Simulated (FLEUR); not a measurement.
**A series of single points on Si**

System: Si (2 atoms in the cell).
Method: Kohn-Sham DFT of a periodic cell, SCAN, all-electron, no spin polarisation (FLEUR MaX-R8.1 (later development tree)).

The 5 runs differ only in the geometry, by an even scaling of the cell at fixed fractional positions. The structure derives from a Materials Project entry.

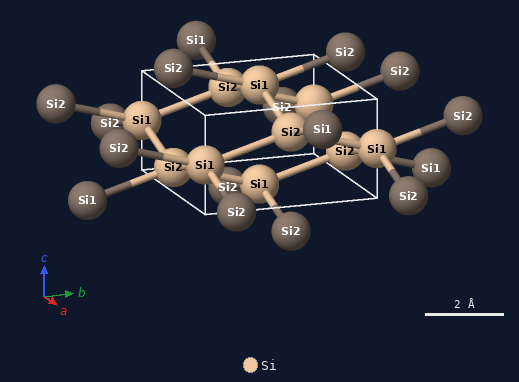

Figure 1. The structure of run 3 (ball-and-stick view of the cell 2 times as large as that of the calculation, set on its symmetry axes, seen slightly off an axis; neighbours outside the cell are drawn fainter; atoms are numbered from 1 in the order of the input).

## Input of run 3
```
<?xml version="1.0" encoding="UTF-8" standalone="no"?>
<fleurInput fleurInputVersion="0.39">
   <comment>
      Si                                                                                                  
   </comment>
   <calculationSetup>
      <cutoffs Kmax="4.69" Gmax="14.5" GmaxXC="14.5" numbands="0"/>
      <scfLoop itmax="80" minDistance="0.0001" maxIterBroyd="30" imix="Anderson" alpha="0.05" precondParam="0.0" spinf="2.0" sdNocoIR="T"/>
      <coreElectrons ctail="F" frcor="F" kcrel="0" coretail_lmax="0"/>
      <xcFunctional name="LibXC" relativisticCorrections="F">
         <LibXCName exchange="mgga_x_scan" correlation="mgga_c_scan"/>
         <AuxGGA exchange="117" correlation="130"/>
      </xcFunctional>
      <magnetism jspins="1"/>
      <soc l_soc="F" theta="0.0" phi="0.0" spav="F"/>
      <expertModes spex="0" secvar="F"/>
      <geometryOptimization l_f="F" forcealpha="1.0" forcemix="BFGS" epsdisp="0.00001" epsforce="0.00001"/>
      <ldaU l_linMix="F" mixParam="0.05" spinf="1.0"/>
   </calculationSetup>
   <cell>
      <bzIntegration valenceElectrons="24.0" mode="hist" fermiSmearingEnergy="0.00183747">
         <kPointListSelection listName="default-1"/>
         <!-- k-points included here -->
         <xi:include xmlns:xi="http://www.w3.org/2001/XInclude" href="kpts.xml"> </xi:include>
      </bzIntegration>
      <!-- symmetry operations included here -->
      <xi:include xmlns:xi="http://www.w3.org/2001/XInclude" href="sym.xml"> </xi:include>
      <bulkLattice scale="1.0000000000">
         <bravaisMatrix>
            <row-1>   -4.4812441949665560     4.4812441949665560     2.5119475338206350</row-1>
            <row-2>    4.4812441949665560    -4.4812441949665560     2.5119475338206350</row-2>
            <row-3>    4.4812441949665560     4.4812441949665560    -2.5119475338206350</row-3>
         </bravaisMatrix>
      </bulkLattice>
   </cell>
   <atomSpecies>
      <species name="Silicon (Si)" element="Si" atomicNumber="14">
         <mtSphere radius="2.09" gridPoints="715" logIncrement="0.016"/>
         <atomicCutoffs lmax="9" lnonsphr="9"/>
         <electronConfig flipSpins="F">
            <coreConfig>(1s1/2)</coreConfig>
            <valenceConfig>(2s1/2) (2p1/2) (2p3/2) (3s1/2) (3p1/2) (3p3/2)</valenceConfig>
            <stateOccupation state="(3p1/2)" spinUp="0.333333" spinDown="0.333333"/>
            <stateOccupation state="(3p3/2)" spinUp="0.666667" spinDown="0.666667"/>
         </electronConfig>
         <energyParameters s="3" p="3" d="3" f="4"/>
         <lo type="SCLO" l="0" n="2" eDeriv="0"/>
         <lo type="SCLO" l="1" n="2" eDeriv="0"/>
         <lo type="SCLO" l="2" n="3" eDeriv="2"/>
         <lo type="SCLO" l="3" n="4" eDeriv="2"/>
      </species>
   </atomSpecies>
   <atomGroups>
      <atomGroup species="Silicon (Si)">
         <relPos label="                   1">-3.000/8.000 3.000/8.000 -1.000/4.000</relPos>
         <relPos label="                   2">3.000/8.000 -3.000/8.000 1.000/4.000</relPos>
         <force calculate="T" relaxXYZ="TTT"/>
      </atomGroup>
   </atomGroups>
   <output dos="F" band="F" slice="F">
      <checks vchk="F" cdinf="F"/>
      <bandDOS minEnergy="-.5*Htr" maxEnergy="0.5*Htr" sigma="0.015" storeEVData="T"/>
      <vacuumDOS vacdos="F" integ="F" star="F" nstars="0" locx1="0.0" locy1="0.0" locx2="0.0" locy2="0.0" nstm="0" tworkf="0.0"/>
      <unfoldingBand unfoldBand="F" supercellX="1" supercellY="1" supercellZ="1"/>
      <plotting iplot="0" polar="F">
         <plot TwoD="T" vec1="  1.0  0.0  0.0" vec2="  0.0  1.0  0.0" vec3="  0.0  0.0  1.0" zero="  0.0  0.0  0.0" file="plot"/>
      </plotting>
      <chargeDensitySlicing numkpt="0" minEigenval="0.0" maxEigenval="0.0" nnne="0" pallst="F"/>
      <specialOutput eonly="F"/>
      <moessbauerParams electricFieldGradient="T" isomerShift="T" coreHyperfine="T" valenceHyperfine="T"/>
      <magneticCircularDichroism mcd="F" energyLo="-10.0" energyUp="0.0"/>
   </output>
  <!-- We include the file relax.xml here to enable relaxations (see documentation) -->
  <xi:include xmlns:xi="http://www.w3.org/2001/XInclude" href="relax.xml"> <xi:fallback/> </xi:include>
</fleurInput>
```

Command:
```bash
inpgen -f crystal.txt -profile fastHighL; fleur_MPI
```

Run 4 has the same physical settings and fractional positions; its lattice vectors (Å) are:
```
  -2.402578    2.402578    1.346758
   2.402578   -2.402578    1.346758
   2.402578    2.402578   -1.346758
```

## Results, with one run withheld

| run | volume per atom (Å³) | free energy per atom, from the lowest run given (meV) |
| --- | --- | --- |
| 1 | 14.053 | 23.99 |
| 2 | 14.352 | 10.60 |
| 3 | 14.950 | 0.00 |
| 4 | 15.548 | ? |
| 5 | 15.847 | 16.77 |

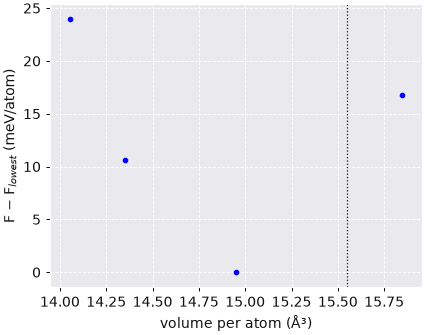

Figure 2. Free energy per atom of the runs given; the dotted line marks run 4.

What should run 4 give?

A quadratic polynomial in V^(−2/3) (the Birch–Murnaghan form), fitted to the 4 runs given, misses them by at most 0.04 meV per atom. With x = V^(−2/3) − 0.16608 Å⁻², it reads F = 1.0663 + 1443.3 x + 4.6404e+05 x² (meV per atom). At run 4 it gives 7.36 meV per atom, and the run itself gives 7.42. The fit has its minimum at 14.985 Å³ per atom, where V d²F/dV² gives 119 GPa. Cell shape and fractional positions are held, so this is the stiffness under even scaling; the relaxed bulk modulus wasn't computed.

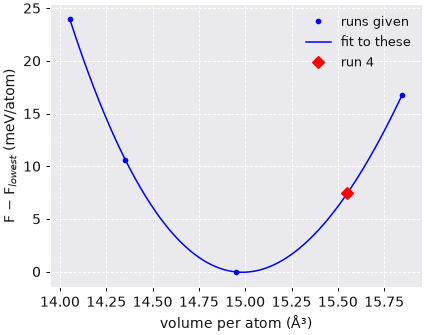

Figure 3. The fit and the withheld run.

## End of the output (run 4)
```
[...]
The functional 'Perdew, Burke & Ernzerhof' is a correlation functional, it belongs to the 'GGA' family and is defined in the reference(s):
[1] J. P. Perdew, K. Burke, and M. Ernzerhof.,  Phys. Rev. Lett. 77, 3865 (1996)
[2] J. P. Perdew, K. Burke, and M. Ernzerhof.,  Phys. Rev. Lett. 78, 1396 (1997)
 Using same functional for VXC and EXC

 Iteration:    10   Distance:       0.00235949 me/bohr^3
The functional 'Hammer, Hansen, and Norskov' is an exchange functional, it belongs to the 'GGA' family and is defined in the reference(s):
[1] B. Hammer, L. B. Hansen, and J. K. Nørskov.,  Phys. Rev. B 59, 7413 (1999)
The functional 'Perdew, Burke & Ernzerhof' is a correlation functional, it belongs to the 'GGA' family and is defined in the reference(s):
[1] J. P. Perdew, K. Burke, and M. Ernzerhof.,  Phys. Rev. Lett. 77, 3865 (1996)
[2] J. P. Perdew, K. Burke, and M. Ernzerhof.,  Phys. Rev. Lett. 78, 1396 (1997)
 Using same functional for VXC and EXC

 Iteration:    11   Distance:       0.00054361 me/bohr^3
The functional 'Hammer, Hansen, and Norskov' is an exchange functional, it belongs to the 'GGA' family and is defined in the reference(s):
[1] B. Hammer, L. B. Hansen, and J. K. Nørskov.,  Phys. Rev. B 59, 7413 (1999)
The functional 'Perdew, Burke & Ernzerhof' is a correlation functional, it belongs to the 'GGA' family and is defined in the reference(s):
[1] J. P. Perdew, K. Burke, and M. Ernzerhof.,  Phys. Rev. Lett. 77, 3865 (1996)
[2] J. P. Perdew, K. Burke, and M. Ernzerhof.,  Phys. Rev. Lett. 78, 1396 (1997)
 Using same functional for VXC and EXC

 Iteration:    12   Distance:       0.00047482 me/bohr^3
The functional 'Hammer, Hansen, and Norskov' is an exchange functional, it belongs to the 'GGA' family and is defined in the reference(s):
[1] B. Hammer, L. B. Hansen, and J. K. Nørskov.,  Phys. Rev. B 59, 7413 (1999)
The functional 'Perdew, Burke & Ernzerhof' is a correlation functional, it belongs to the 'GGA' family and is defined in the reference(s):
[1] J. P. Perdew, K. Burke, and M. Ernzerhof.,  Phys. Rev. Lett. 77, 3865 (1996)
[2] J. P. Perdew, K. Burke, and M. Ernzerhof.,  Phys. Rev. Lett. 78, 1396 (1997)
 Using same functional for VXC and EXC

 Iteration:    13   Distance:       0.00007851 me/bohr^3

 ********************************************************************
 Run finished successfully
 Stop message:
   all done
 ********************************************************************
```

Cost: 5 timed runs behind this (SCAN equation of state; inputs of 2 atoms) took 85 s to 2 min of wall time each (median 95 s), on one thread of Arm Neoverse V1. The hosts were shared, so the times are rough.
